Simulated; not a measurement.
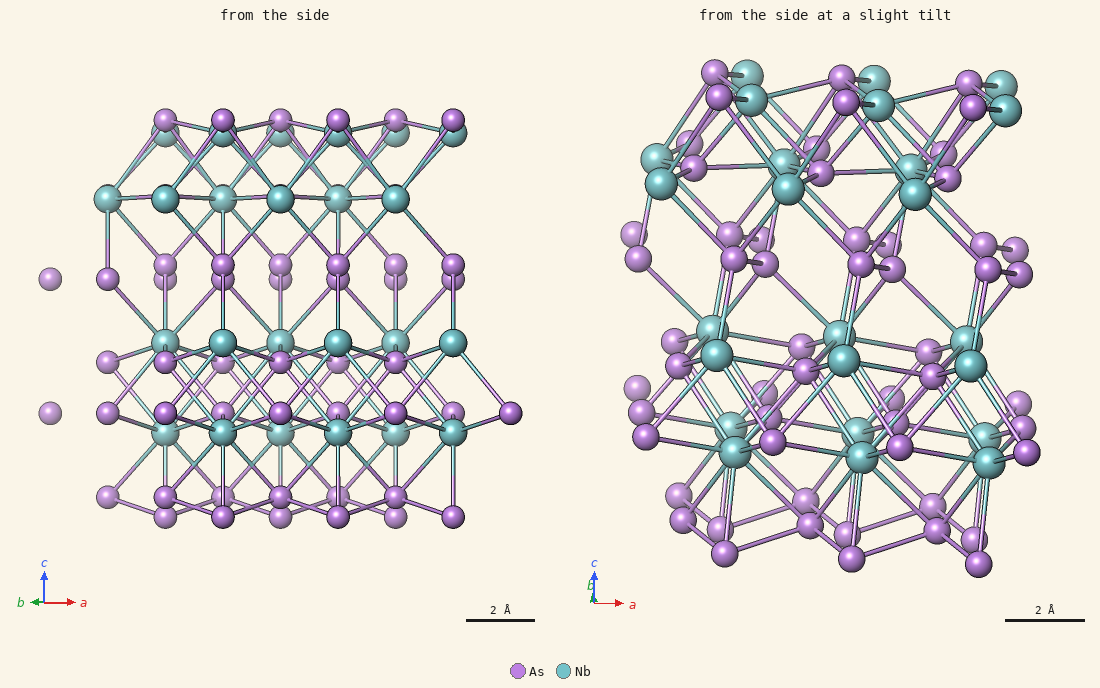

A ball-and-stick picture of a periodic slab, seen from the side and from the side at a slight tilt. The surface normal points up in side views; the vacuum is left out. 3×2 cells are drawn in the plane, with atoms at the edges repeated.

The cell holds 4 Nb, 8 As. The slab was cut from bulk NbAs2 (C2/m).

Question: How far does the slab extend along the normal?

Answer: About 12 Å from the lowest to the highest atom.

Question: What is the orientation of the surface?

Answer: (0 0 1).

Method: DFT PBE, scalar-relativistic, plane waves, PAW; a kinetic-energy cutoff of 420 eV, an 11×8×1 sampling of the Brillouin zone, Gaussian smearing of 0.1 eV, no spin polarisation.

Question: Work functions?

Answer: 3.98 eV at the top and 4.88 eV at the bottom.

Provenance: a structure as deposited in the Crystallography Open Database, from which, or from its relaxed cell, a slab was cut. The atoms were relaxed in a fixed cell with DFT PBE, scalar-relativistic, plane waves, PAW.

The PBE relaxation behind this (12 atoms in its input) took 32 min of wall time on one thread of Intel Xeon 6975P-C (Granite Rapids), with a peak memory of 1.7 GiB. The host was shared, so the time is rough. The program was a development build.
